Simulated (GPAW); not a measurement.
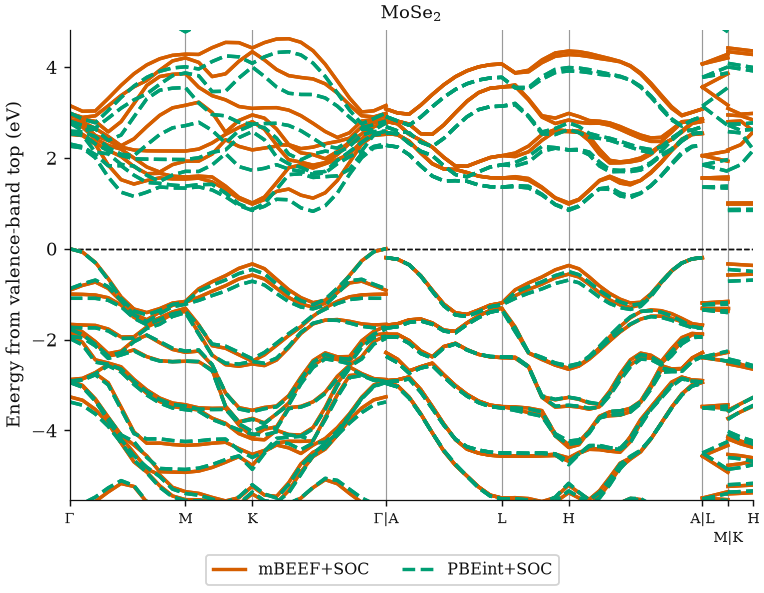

Band structures of MoSe₂, space group P6_3/mmc (No. 194), 6 atoms in the cell (a = 3.288 Å, c = 12.900 Å (hexagonal axes)), by two methods on the same cell. Each is counted from its own valence-band top.

### How do the methods compare?

mBEEF+SOC gives a gap of 0.98 eV along the path and PBEint+SOC gives a gap of 0.82 eV along the path. Over the top 3 filled bands the two differ by 0.05 eV on average.

Settings. mBEEF+SOC: GPAW PAW data sets (gpaw-data 1.2.1), spin-orbit coupling, no magnetisation, 6×6×2 k mesh, 600 eV cutoff, Fermi-Dirac smearing of 0.05 eV (GPAW 26.7.0). PBEint+SOC: PAW data sets generated in the run's folder for this functional, spin-orbit coupling, no magnetisation, 6×6×2 k mesh, 600 eV cutoff, Fermi-Dirac smearing of 0.05 eV (GPAW 26.7.0).

The cell is at 4 GPa in PBEint+SOC and 4 GPa in mBEEF+SOC. The k mesh is coarse. Spin-orbit coupling was added after a scalar SCF, so levels and gaps hold it while energy, forces, pressure and moments don't. This program's spin-orbit splittings come out too wide for heavy elements. The cell's inner coordinates are idealised or old. LDA, GGA and most meta-GGA functionals understate gaps. mBEEF+SOC: the PAW data sets were made with another functional.

Wall times with 6 atoms in the input: PBEint band structure with spin-orbit coupling, 4.2 min on one thread of Arm Neoverse V1; mBEEF band structure, 5.3 min on one thread of Intel Xeon Platinum 8488C (Sapphire Rapids). Each time covers all that its run computed. The hosts were shared with other jobs.
